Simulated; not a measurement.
**Run report: OsO$_{2}$, geometry relaxation (part 3 of 3)**

Continued. System: OsO$_{2}$ (6 atoms in the cell). Method: DFT rPW86-PBE + rVV10+U, scalar-relativistic, plane waves, PAW, Ueff = 2 eV on Os d, spin-polarised; cutoff 420 eV, 6×6×8 k-mesh, Gaussian smearing of 0.05 eV, collinear spins. The structure derives from an entry of the Crystallography Open Database. It belongs to a series of runs on one base structure; here: volume × 0.96.

Geometry of the input (Å; fractional positions):
```
4.5027  0.0000  0.0000
0.0000  4.5027  0.0000
0.0000  0.0000  3.2042
Os 0.0000  0.0000  0.0000
Os 0.5000  0.5000  0.5000
O  0.3063  0.3063  0.0000
O  0.1937  0.8063  0.5000
O  0.6937  0.6937  0.0000
O  0.8063  0.1937  0.5000
```

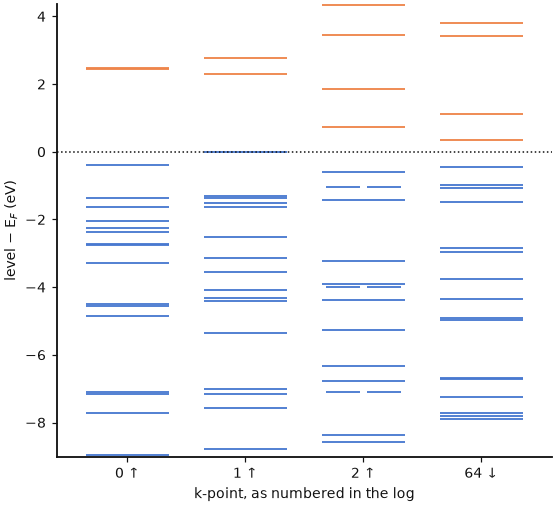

Figure 1. Kohn–Sham levels near the Fermi level (dotted) at the few k-points that the log prints; levels within 0.02 eV of each other stand side by side. The system is metallic on the full mesh.

Run time: a run of the calculation behind this (6 atoms in its input) took 36 s (wall time) on 4 threads of Arm Neoverse V1, with a peak memory of 0.65 GiB. The host was shared with other jobs. The program was a development build.
